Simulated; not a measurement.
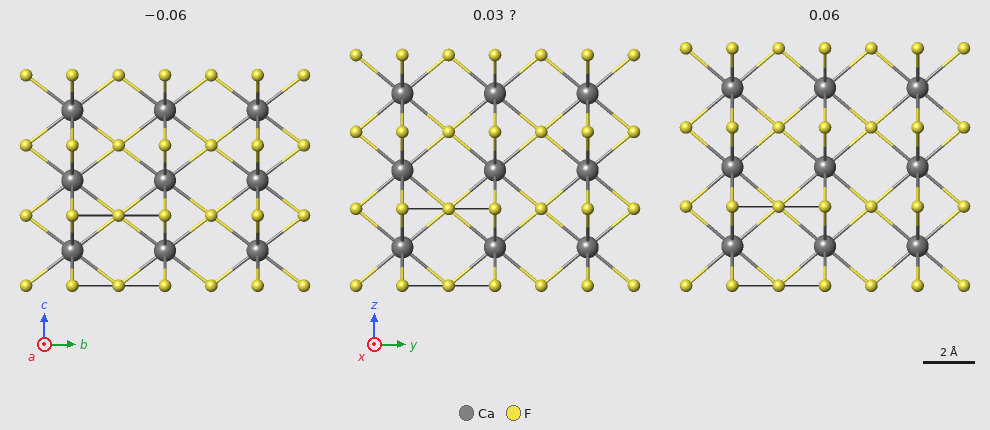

A scan of a crystal of CaF₂ (P4/mmm): the cell is strained along z alone, with the atoms kept at their fractional coordinates. x, y and z are the Cartesian axes of the input. The picture is a ball-and-stick view of the cell of the calculation, repeated 2 × 2 × 3 with one cell outlined, seen along the a axis.

The calculation used an electronic-structure code, DFT r2SCAN, scalar-relativistic, plane waves, PAW. Settings: plane-wave cutoff 500 eV; k-point mesh 6 × 6 × 8; occupations gaussian; smearing width 0.05 eV; no spin polarisation. Energies (free energies at the smearing named) are counted from the relaxed crystal.

```
 strain  energy change (meV/atom)
−0.0600                      38.7
−0.0450                      21.4
−0.0300                       9.3
−0.0150                       2.3
 0.0000                       0.0
 0.0150                       2.1
 0.0300                         ?
 0.0450                      18.7
 0.0525                      25.3
 0.0600                      32.7
```

> Fill in the missing row.

A straight line between the two neighbours gives 10.4 meV/atom. A cubic through the four nearest rows (0.0000, 0.0150, 0.0450, 0.0525) gives, with Lagrange weights, (−0.1429)(0.0) + (0.6000)(2.1) + (1.0000)(18.7) + (−0.4571)(25.3) = 8.4 meV/atom. The calculation gives 8.5 meV/atom, so the cubic is 0.1 meV/atom too low and the straight line 1.9 meV/atom too high, as the curve bends upwards here.

The whole profile:

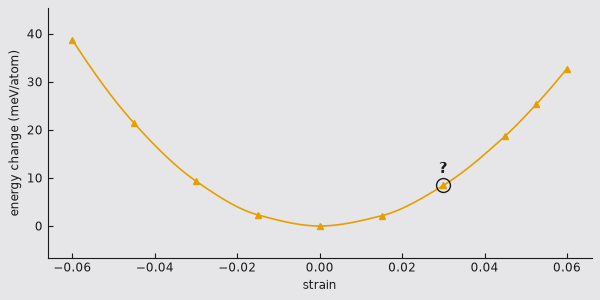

Run times: 10 of the runs behind this (r2SCAN single point; inputs of 3 atoms) took 7.3 to 11 s of wall time each (median 8.4 s), on one thread of Intel Xeon at 2.5 GHz (Skylake/Cascade Lake). Launch command: `dft run input.yaml --threads 1 --pin off --max-ram 2560MiB --backend cpu --events-out ev --progress --plain --runs-dir out`. The hosts were shared, so the times are rough. The program was a development build.
